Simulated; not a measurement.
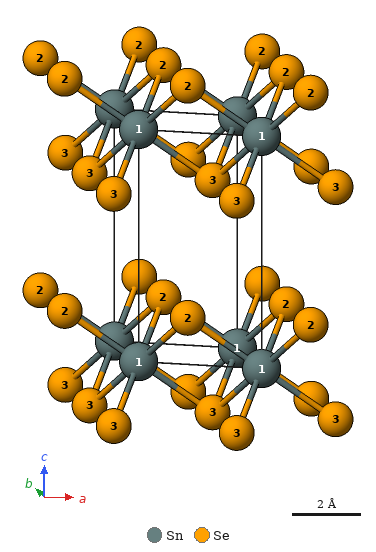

This is solid SnSe$_{2}$ (set up in P-3m1). The picture is a ball-and-stick view of the cell of the calculation, seen slightly off an axis.

Method: DFT PBE, scalar-relativistic, plane waves, PAW. (plane-wave cutoff 420 eV; k-point mesh 12 × 12 × 4; occupations gaussian; smearing width 0.02 eV; no spin polarisation)

Now this is done to it. The volume is changed by −6.0 %. The cell's shape and the atoms are relaxed at that volume.

### Predict the response.

It costs 1.7 meV per atom. The pressure goes from 0.0 to 0.4 GPa. The gap on the k-mesh goes from 0.70 to 0.68 eV. The drawn cell changes as follows: a = b 3.872 → 3.863 Å (−0.2 %), c 6.988 → 6.600 Å (−5.5 %); the volume changes by −6.0 %. The largest moves relative to the cell, 0.091 Å, are those of Se2 and Se3. Se2 goes along +c. Sn stays in place. The space group stays P-3m1 (No. 164).

Drawn alike, the variant:

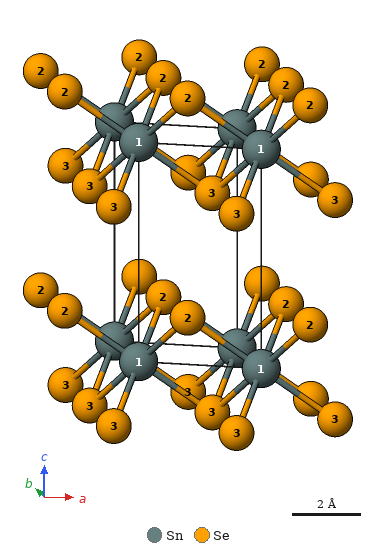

Limits of the set-up: without a dispersion correction the spacing of layers or molecules that only dispersion holds together is unreliable.

Wall-clock times with 3 atoms in the input: PBE fixed-volume relaxation, 48 s; PBE cell relaxation, 77 s. They ran on one thread of Arm Neoverse V2. This isn't a like-for-like benchmark. The hosts were shared with other jobs. The program was a development build.
